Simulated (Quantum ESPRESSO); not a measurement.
System: rocksalt LiF, space group Fm-3m (No. 225), 2 atoms in the primitive cell. Cell and atoms are relaxed at each pressure; at 0 GPa, cubic a = 3.922 Å. Level of theory: LDA, SSSP 1.3 efficiency PBE, no spin polarisation, no spin-orbit coupling, 11×11×11 k mesh, 857 eV cutoff, Fermi-Dirac smearing of 0.05 eV; code Quantum ESPRESSO 7.5.

At 0 GPa the lowest conduction level lies 9.39 eV (Γ) above the valence top at Γ.

How does this level move from 0 GPa to 10 GPa?

Γ rises by 0.99 eV. A straight line through the points has a slope of +98 at Γ (meV per GPa).

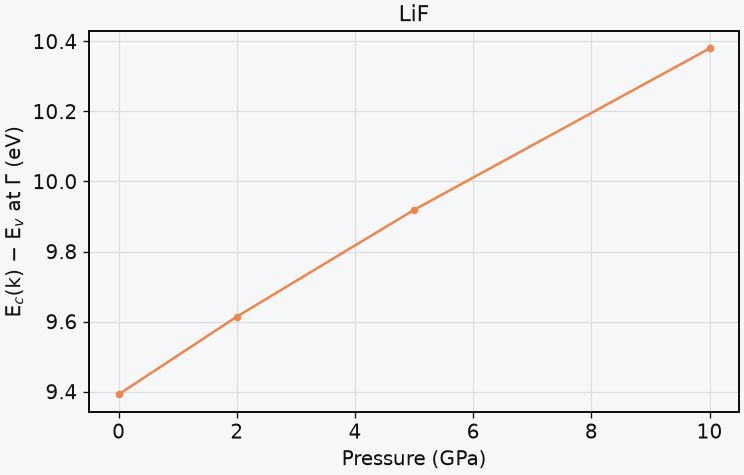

Lowest conduction level at Γ, counted from the valence-band top at Γ.

| pressure | Γ (eV) | volume (Å³/atom) |
| --- | --- | --- |
| 0 GPa | 9.39 | 7.54 |
| 2 GPa | 9.61 | 7.37 |
| 5 GPa | 9.92 | 7.16 |
| 10 GPa | 10.38 | 6.86 |

The potentials were made for another functional. LDA, GGA and most meta-GGA functionals understate gaps.

Cost: 4 timed runs behind this (LDA cell relaxation; inputs of 2 atoms) took 34 to 40 s of wall time each, on one thread of Arm Neoverse V1. Launch command: `OMP_NUM_THREADS=1 pw.x -in pw.in > pw.out`. The hosts were shared, so the times are rough.
